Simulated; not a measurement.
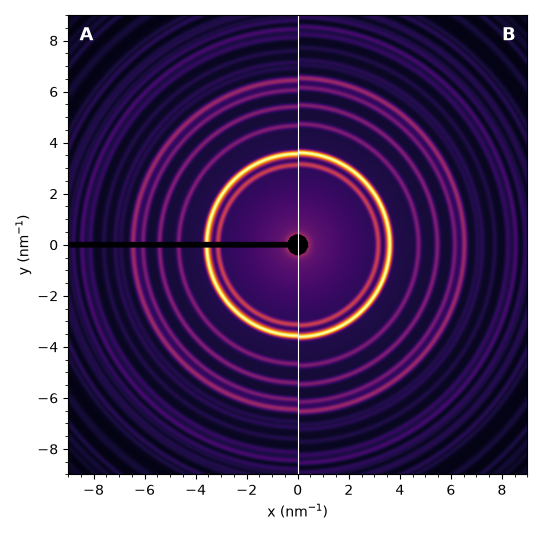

Simulated electron diffraction rings at 300 kV (λ = 0.0197 Å), scale in nm⁻¹ (radius = 1/d), for a fine-grained powder without texture. Kinematic intensities with B = 1.0 Å² for all atoms, without multiple scattering; brightness goes as intensity to the power 0.5, clipped at the top. Reflections closer than the ring width show as one ring. The left and right halves show two different samples, each scaled to its strongest ring.

Both are Y in P6_3/mmc, with cells of different size. Origins: A, the geometry relaxed with DFT, RPBE, plane waves (420 eV) with PAW, scalar-relativistic; B, the end point of a relaxation with the program, DFT, PBE, plane waves (420 eV) with PAW, scalar-relativistic; the starting structure was generated, so it need not be a known form of this composition.

> Which half has the larger cell, and by how much?

Half A: the volume of B is 3.9 % smaller than that of A, and a larger cell draws the rings inwards on average.
A: a = 3.698 Å, b = 3.698 Å, c = 5.778 Å, α = 90.00°, β = 90.00°, γ = 120.00°; 100 at 3.12 nm⁻¹ (d = 3.20 Å), 002 + 101 at 3.55 nm⁻¹ (d = 2.89 + 2.80 Å), 102 at 4.66 nm⁻¹ (d = 2.15 Å), 110 at 5.41 nm⁻¹ (d = 1.849 Å).
B: a = 3.657 Å, b = 3.657 Å, c = 5.675 Å, α = 90.00°, β = 90.00°, γ = 120.00°; 100 at 3.16 nm⁻¹ (d = 3.17 Å), 002 + 101 at 3.60 nm⁻¹ (d = 2.84 + 2.77 Å), 102 at 4.73 nm⁻¹ (d = 2.11 Å), 110 at 5.47 nm⁻¹ (d = 1.828 Å).

Wall times with 2 atoms in the input: RPBE relaxation, 4.4 s on 4 threads (processor not recorded); PBE relaxation, 6.1 min on 2 threads of Arm Neoverse V1. Launch command of the longer: `dft run input.yaml --threads 2 --pin off --max-ram 6144MiB --backend cpu --events-out ev --progress --plain --runs-dir out`. This isn't a like-for-like benchmark. Some hosts were shared with other jobs. The program was a development build.
